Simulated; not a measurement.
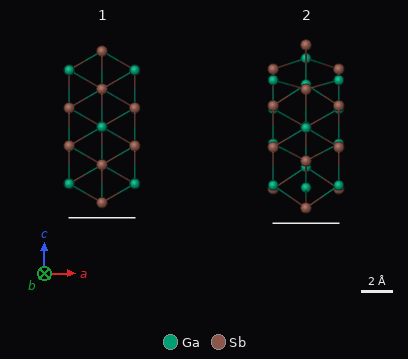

Two geometries of a slab of composition GaSb (cut from the F-43m phase), drawn at one scale. One is the start of a relaxation, the other its converged end. The picture is a ball-and-stick view of the cell of the calculation, outlined in the plane, without the vacuum (origin shifted), seen along the b axis.

These are results of DFT PBEsol, scalar-relativistic, plane waves, PAW, not measurements. (plane-wave cutoff 420 eV; k-point mesh 8 × 4 × 1; occupations gaussian; smearing width 0.1 eV; no spin polarisation; dipole correction; atoms relaxed in a fixed cell; force threshold 0.02 eV/Å; at most 60 steps)

> Which one is relaxed?

Structure 2 is the relaxed one. Case: (2 1 1) slab, atoms relaxed. The slab is the (2 1 1) face of GaSb. The largest move relative to the layer's centre is that of a Ga atom, 1.19 Å at 34° to the normal (+c side). Largest moves by element: Ga 1.19 Å, Sb 0.48 Å. The cell doesn't change. Some distances before and after: Ga–Sb 2.646 → 2.499 Å, Ga–Sb 2.646 → 2.777 Å, Ga–Sb 2.646 → 2.521 Å, Ga–Sb 2.646 → 2.727 Å. Among the angles between lasting bonds that change: Sb–Ga–Sb 109.5° → 169.1°, Ga–Sb–Ga 109.5° → 77.0°, Ga–Sb–Ga 109.5° → 86.5°. Over 11 accepted moves (13 points after the start) the energy falls by 1.407 eV per cell of the calculation. The largest force component goes from 0.86 to 0.0095 eV/Å. The line search rejected the trial step at point 10 of the run, counted from 0. 1 step only repeated the SCF at the same geometry.

Cost: the PBEsol relaxation behind this (18 atoms in its input) needed 13 min of wall time on 2 threads of AMD EPYC 9R45 (Zen 5), with a peak memory of 3.3 GiB. The command was `dft run input.yaml --threads 2 --pin off --max-ram 5120MiB --backend cpu --events-out ev --progress --plain --runs-dir out`. The host was shared with other jobs. The program was a development build.
